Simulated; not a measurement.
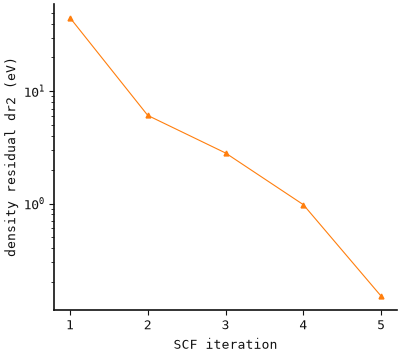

Convergence history. SCF iterations of a calculation: density residual dr2. The run: NiI$_{2}$ (R-3m, 3 atoms in the cell), by the program, DFT LDA+U, scalar-relativistic, plane waves, PAW; cutoff 420 eV, 8×8×8 k-mesh, Gaussian smearing of 0.05 eV, non-collinear spins, U = 4.2 eV on Ni d.

It did not finish: the time limit cut it off after 5 iterations. The residual is still falling at the last step (down to 0.15). The residual starts near 50 and ends near 0.15 eV.

Cost: the LDA+U single point behind this was stopped at its time limit after 2.5 min of wall time on 4 threads of Arm Neoverse V1. Shared host; development build.
